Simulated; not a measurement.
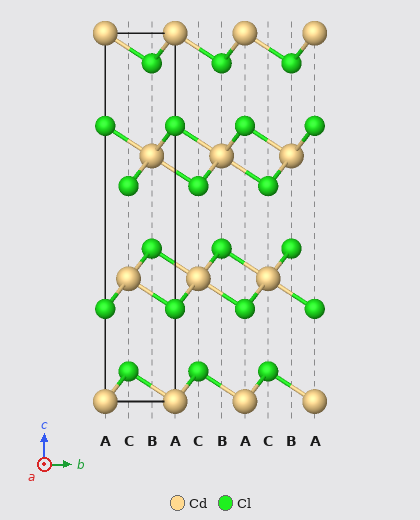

Projection along an edge of the hexagonal mesh, stacking direction c upwards. The dashed lines mark the three columns A (0, 0), B (1/3, 2/3) and C (2/3, 1/3). The sequence starts with the first layer at or above the cell's origin.

System CdCl₂ (space group R-3m, No. 166); source of the atomic positions: the geometry relaxed with DFT, PBE-D4, plane waves, PAW.

**Read off the stacking sequence over one period.**

Cd(A) – Cl(C) – Cl(A) – Cd(C) – Cl(B) – Cl(C) – Cd(B) – Cl(A) – Cl(B) (nine layers in 17.62 Å).

**How are the Cl layers alone stacked?**

Cl layers alone: CABCAB, the cubic close-packed type.

**Which positions between or in the Cl layers do the other atoms fill?**

Cd: three octahedral sites in each hexagonal cell. Three of the six gaps between Cl layers are empty, 2.99 Å wide.

**What short polytype symbol fits?**

Polytype symbol 3R, the symbol of a layered MX2 polytype (number of slabs in the repeat and lattice).

Heights of the layers:

```csv
layer,atoms (column),height (Å),to next (Å)
1,Cd(A),0.00,1.44
2,Cl(C),1.44,2.99
3,Cl(A),4.43,1.44
4,Cd(C),5.87,1.44
5,Cl(B),7.32,2.99
6,Cl(C),10.31,1.44
7,Cd(B),11.75,1.44
8,Cl(A),13.19,2.99
9,Cl(B),16.18,1.44
```

Cost: the PBE-D4 relaxation behind this (3 atoms in its input) took 12 s of wall time on 2 threads of Intel Xeon Platinum 8488C (Sapphire Rapids). The command was `dft run input.yaml --threads 2 --pin off --max-ram 2211MiB --backend cpu --events-out ev --progress --plain --runs-dir out`. The host was shared with other jobs. The program was a development build.
